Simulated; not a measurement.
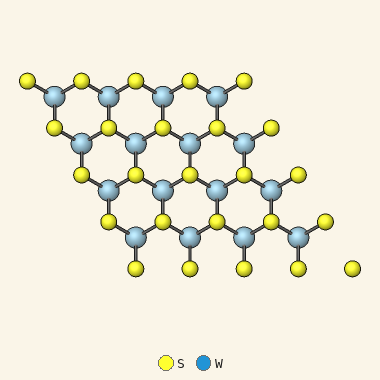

The system is C on a two-dimensional sheet of WS₂ (12 atoms of substrate and one adsorbate in a 2 × 2 cell); the picture shows it without the atoms that are moved over the map. C is moved over the surface cell; relaxed at each place: the height of the adsorbate's atoms; substrate rigid; the origin of the map has the adsorbate above S9. Places are given modulo a cell vector. The map is drawn in real space over the plane of the surface. The scan uses a 6 × 6 grid; 10 points were computed and 26 follow by symmetry. Places are given in fractions of the 1 × 1 surface cell. Energies are in eV, from the lowest grid point. Energies and slopes of some neighbouring points disagree (a jump in structure or state, or too coarse a mesh). The magnetic moment jumps between some neighbouring points. These are results of DFT PBE+D3(BJ), scalar-relativistic, plane waves, PAW, not measurements. Settings: cutoff 420 eV, k-mesh 6×6×1, gaussian smearing 0.05 eV, spin-polarised.

Range: position of C13 along the first surface vector from 0.000 to 0.833; position of C13 along the second surface vector from 0.000 to 0.833.

What will the energy surface look like?

The lowest grid point is at the top site over a surface S atom, (0/6, 0/6) of the cell vectors. The highest grid point, a threefold hollow, (4/6, 2/6) of the cell vectors, lies 1.34 eV above the lowest. At the lowest point the adsorbate has 1 S at 1.71 Å as nearest neighbours, at the highest 3 S at 2.23 Å. Its relaxed height above the top atom is 1.71 Å at the lowest and 1.28 Å at the highest point.

```tsv
second ↓, first →	0/6	1/6	2/6	3/6	4/6	5/6
5/6	0.08	0.31	0.46	0.46	0.31	0.08
4/6	0.44	0.46	0.56	0.46	0.44	0.30
3/6	0.59	0.46	0.46	0.59	0.85	0.85
2/6	0.44	0.31	0.44	0.85	1.34	0.85
1/6	0.08	0.08	0.30	0.85	0.85	0.30
0/6	0.00	0.08	0.44	0.59	0.44	0.08
```

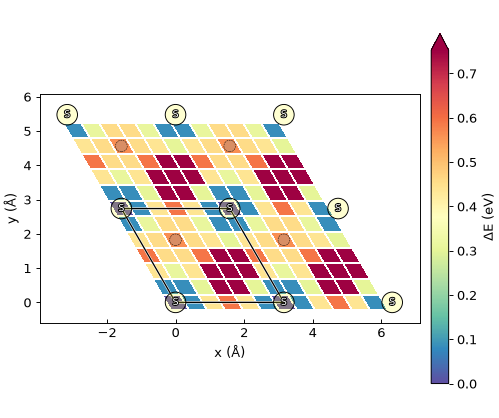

The picture shows one coloured cell a grid point, labelled circles for the atoms of the top layer and small ones for the second layer, the outline of one cell of the 2 × 2 shown, one colour for all values above the top of the scale.

The whole map (10 points run) took 52 min on 4 threads of Arm Neoverse N1, on a shared host.

PAW datasets: the set soft_1.
